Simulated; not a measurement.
**Run report: Nb₁₂BN₁₂Cl₃, geometry relaxation (part 4 of 4)**

The same run, continued: Nb₁₂BN₁₂Cl₃ (slab, 28 atoms in the cell); DFT PBE, scalar-relativistic, plane waves, PAW, no spin polarisation; cutoff 420 eV, 4×4×1 k-mesh, Gaussian smearing of 0.1 eV. The structure derives from an entry of the Crystallography Open Database. The input holds or restrains some coordinates. It belongs to a series of runs on one base structure; here: 1 BCl3 a cell, tilted, over a hollow Nb-N site.

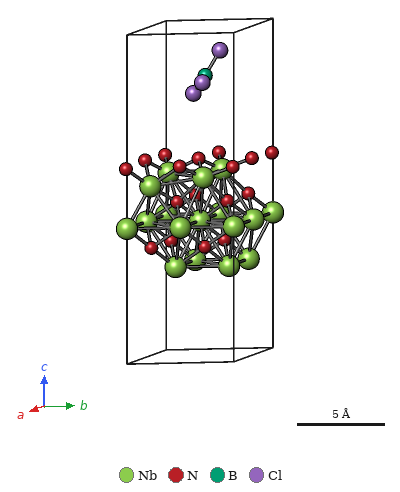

Fig. 1: The geometry at step 20 of the log (ball-and-stick view of the cell of the calculation, with the vacuum cut short, seen slightly off an axis).

The program warns: the exchange-correlation potential is rough where the density is thin.

Timing: the PBE relaxation behind this (28 atoms in its input) needed 7.7 min of wall time on 4 threads of Intel Xeon 6975P-C (Granite Rapids), with a peak memory of 3.3 GiB. The host was shared, and the program was a development build.
